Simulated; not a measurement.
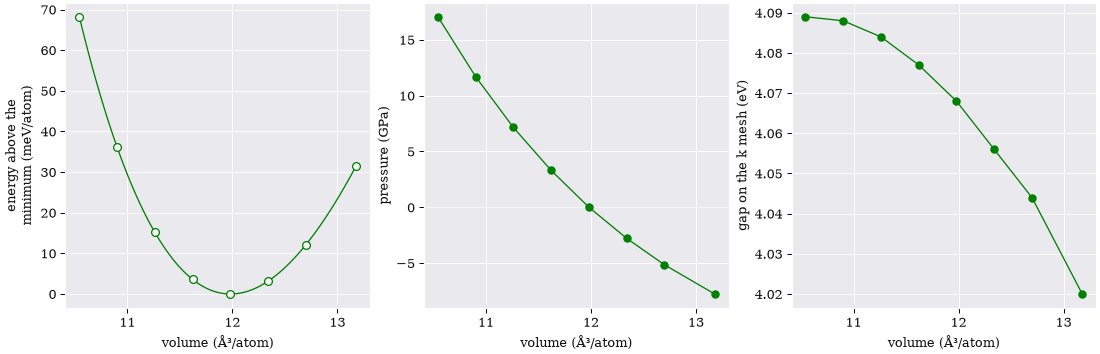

**Figure.** Energy above the minimum, pressure and gap on the k mesh against volume for NaScO₂, space group R-3m (No. 166).

A third-order Birch–Murnaghan fit gives V0 = 11.98 Å³/atom, B0 = 100 GPa and B′ = 4.4. The energy above the minimum is 68.2 meV/atom at volume 10.542 Å³/atom and 31.5 meV/atom at 13.178 Å³/atom; the lowest computed point is at volume 11.980 Å³/atom (0.0 meV/atom). The pressure falls from 17.06 GPa at volume 10.542 Å³/atom to −7.76 GPa at 13.178 Å³/atom, and changes sign near 11.98 Å³/atom. The gap on the k mesh stays open and runs from 4.089 eV at volume 10.542 Å³/atom to 4.020 eV at 13.178 Å³/atom.

How it was computed, with an electronic-structure code: third-order Birch-Murnaghan fit to density functional energies at scaled volumes of the given relaxed cell, shape and atoms relaxed at each volume (as far as symmetry leaves them free); energies count from the fitted minimum; plane waves with PAW datasets, Γ-centred k mesh. Level: PBE, no spin polarisation.

- wave cutoff: 420 eV
- k mesh: 9×9×9
- occupations: Gaussian
- smearing width: 0.02 eV

Cell as given: a = 5.774 Å, b = 5.774 Å, c = 5.774 Å, α = 31.96°, β = 31.96°, γ = 31.96°; 4 atoms.

Caveats: odd k mesh can miss points on the zone edge.

Wall times with 4 atoms in the input, where recorded: PBE fixed-volume relaxation (7 runs), 54 to 87 s each; PBE cell relaxation, 1.8 min. They ran on one thread of Intel Xeon at 2.5 GHz (Skylake/Cascade Lake). This isn't a like-for-like benchmark. The hosts were shared, so the times are rough. The program was a development build.
